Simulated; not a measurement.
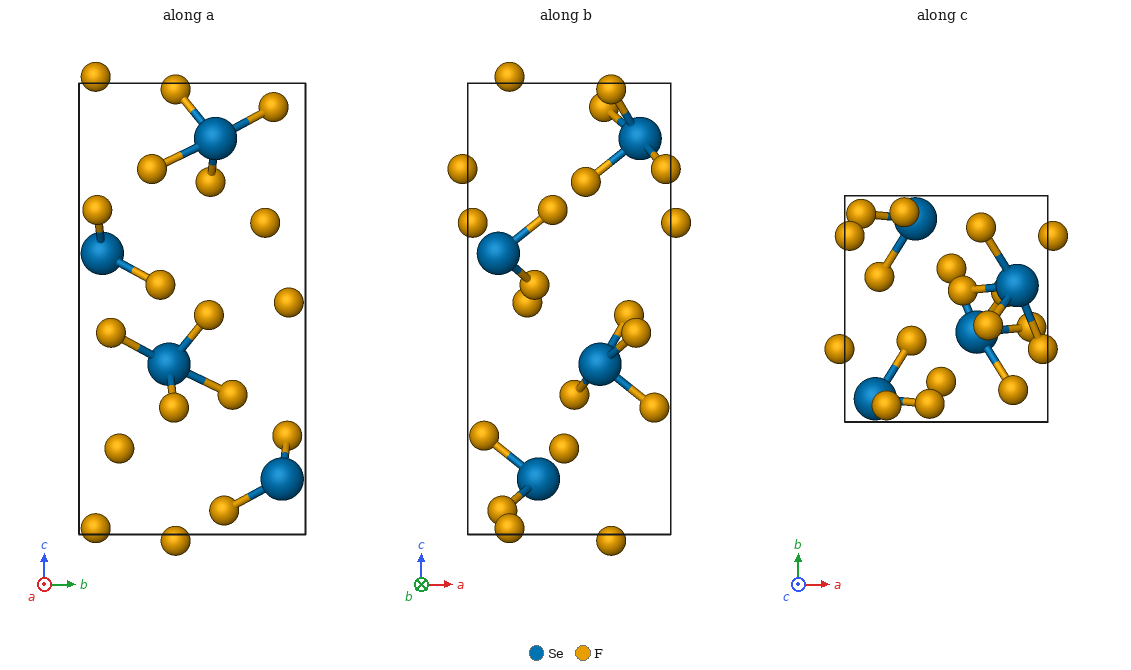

The figure gives a ball-and-stick picture of the atoms, viewed along the a axis, along the b axis and along the c axis. The conventional unit cell is drawn as a box.

### What is the chemical formula?

SeF4. The cell holds 4 Se, 16 F, counting shared atoms by their share.

### State the lattice type.

Primitive orthorhombic.

### Identify the space group.

P2_12_12_1 (No. 19), with Se on 4a, F on 4a, F on 4a, F on 4a and F on 4a.

### What does the coordination shell of F look like?

One Se.

### Is the bonded network molecular, chain-like, layered or three-dimensional?

The bonds build separate SeF4 groups.

Provenance: a structure listed in the Materials Project. Earlier steps of the study may have refined or changed the cell and positions. An electronic-structure calculation with the program was run on it.

Timing: the run behind this (20 atoms in its input) needed 5.3 min of wall time on one thread of Arm Neoverse N1. The host was shared, and the program was a development build.
